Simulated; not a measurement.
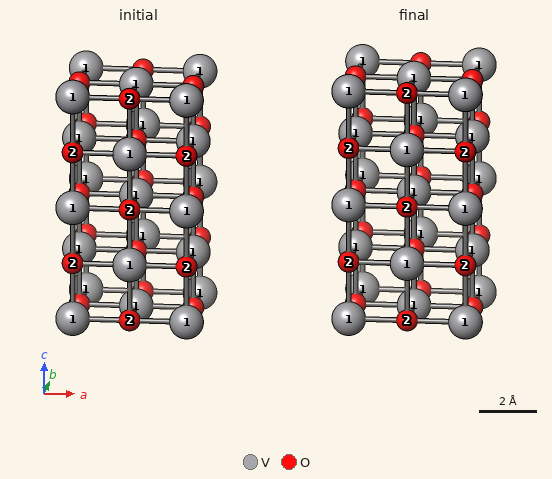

The structure of crystalline VO (set up in Fm-3m) (coarse preliminary run) before (left) and after (right) a relaxation, at one scale.

A ball-and-stick model of the conventional cell (4 times the calculation's cell), repeated 1 × 1 × 2 with one cell outlined, seen from a free direction. Lengths and directions refer to the drawn axes.

Case: the second end member.

Method: DFT PBE, scalar-relativistic, plane waves, PAW. Settings: plane-wave cutoff 420 eV; k-point mesh 8 × 8 × 8; occupations gaussian; smearing width 0.1 eV; no spin polarisation; cell and atoms relaxed; force threshold 0.05 eV/Å; at most 80 steps.

> Summarise the run.

The atoms keep their places relative to the cell (all moves are under 0.005 Å). The drawn cell changes as follows: a = b = c 4.079 → 4.184 Å (+2.6 %); the volume changes by +7.9 %. Among the contacts that change: V1–V1 2.884 → 2.959 Å, V1–O2 2.039 → 2.092 Å. The space group stays Fm-3m (No. 225). After 4 accepted moves (6 points after the start) the energy has fallen by 43.3 meV per atom. All forces vanish by symmetry, so only the cell relaxes. The pressure goes from 22.03 to 0.05 GPa. The SCF was repeated twice at an unchanged geometry on a basis and grid sized afresh for the cell, which shifted the energy by 4.5 meV per atom at most. Cost: 1.2 s on 2 threads of AMD EPYC 9R45 96-Core Processor (Zen 5), with other jobs on the host, peak memory 0.35 GiB.
